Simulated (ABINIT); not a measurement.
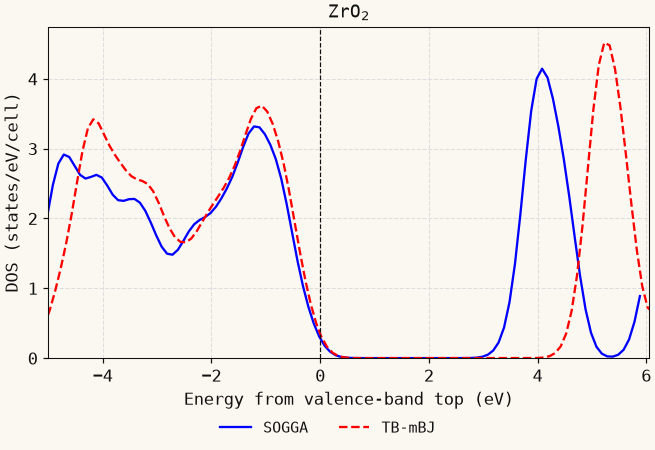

Total densities of states of fluorite-type ZrO$_{2}$, space group Fm-3m (No. 225), 3 atoms in the primitive cell (cubic a = 5.090 Å), by two methods on the same cell. The DOS curves are built from the levels of the k mesh with Gaussians 0.55 eV wide, which also blur the band edges; ripples of that width can come from the mesh. Each is counted from its own valence-band top.

**How do the methods compare?**

SOGGA gives a gap of 3.27 eV and TB-mBJ gives a gap of 4.52 eV.

Settings. SOGGA: JTH PAW PBE v2.0, no spin polarisation, no spin-orbit coupling, 9×9×9 k mesh, 626 eV cutoff, Fermi-Dirac smearing of 0.05 eV (ABINIT). TB-mBJ: JTH PAW LDA v2.0, no spin polarisation, no spin-orbit coupling, 9×9×9 k mesh, 762 eV cutoff, Fermi-Dirac smearing of 0.05 eV (ABINIT 10.8.3 (patched build)).

Gaps are the smallest over all k points computed. The PAW data sets were made with another functional. The usual form of ZrO2 is monoclinic (baddeleyite). LDA, GGA and most meta-GGA functionals understate gaps. TB-mBJ: the constant c of TB-mBJ comes from the pseudo density here, which moves gaps by up to 0.3 eV between sets of potentials. The cell is at −6 GPa in SOGGA.

Wall time of the runs with 3 atoms in the input: SOGGA band structure, 61 s on one thread of Arm Neoverse V2; TB-mBJ band structure, 15 min on one thread of Arm Neoverse N1. Launch command: `abinit run.abi > log 2>&1`. This isn't a like-for-like benchmark. The hosts were shared with other jobs.
